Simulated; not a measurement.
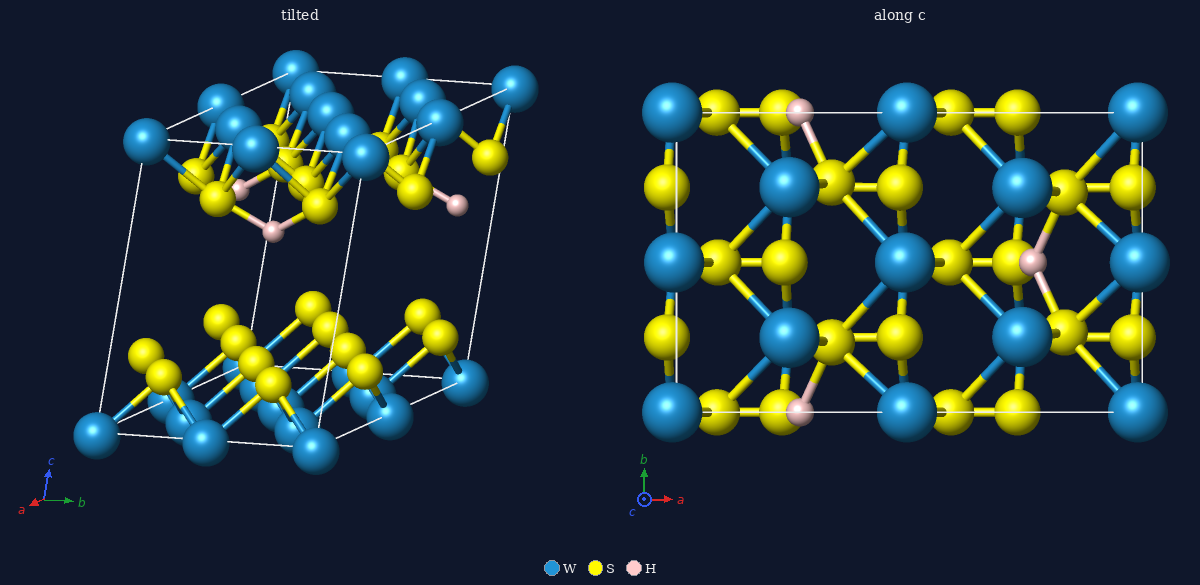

The crystal in a ball-and-stick representation, seen slightly off an axis and along the c axis. One conventional unit cell is framed, with atoms on its boundary repeated. Cell: a = 11.043 Å, b = 6.375 Å, c = 8.332 Å, α = 90.00°, β = 116.22°, γ = 90.00°.

State composition, symmetry and coordination.

- Its composition is HW₄S₈.
- Its lattice is base-centred monoclinic, its space group Cm (No. 8).
- Cell content 2 H, 8 W, 16 S; Z = 2.
- About every W there are six S in a trigonal prismatic arrangement at about 2.4 to 2.5 Å. H is coordinated by two S in a bent arrangement at about 1.8 Å. Some metal-metal contacts may not be counted.
- Counting contacts within bonding distance, the coordination numbers are S 3 to 4 (mean 3.2). Some metal-metal contacts may not be counted.
- The contacts within bonding distance build HW4S8 layers parallel to (001).

The structure comes from a structure listed in the Materials Project, repeated into a supercell with a point defect put in. The atoms were relaxed in a fixed cell with DFT PBE, scalar-relativistic, plane waves, PAW.

Timing: the PBE relaxation behind this (13 atoms in its input) needed 5.8 min on 4 threads of Intel Xeon at 2.5 GHz (Skylake/Cascade Lake), with a peak memory of 0.92 GiB. Launch command: `dft run input.yaml --threads 4 --pin off --max-ram 10240MiB --backend cpu --events-out ev --progress --plain --runs-dir out`. The host was shared, and the program was a development build.
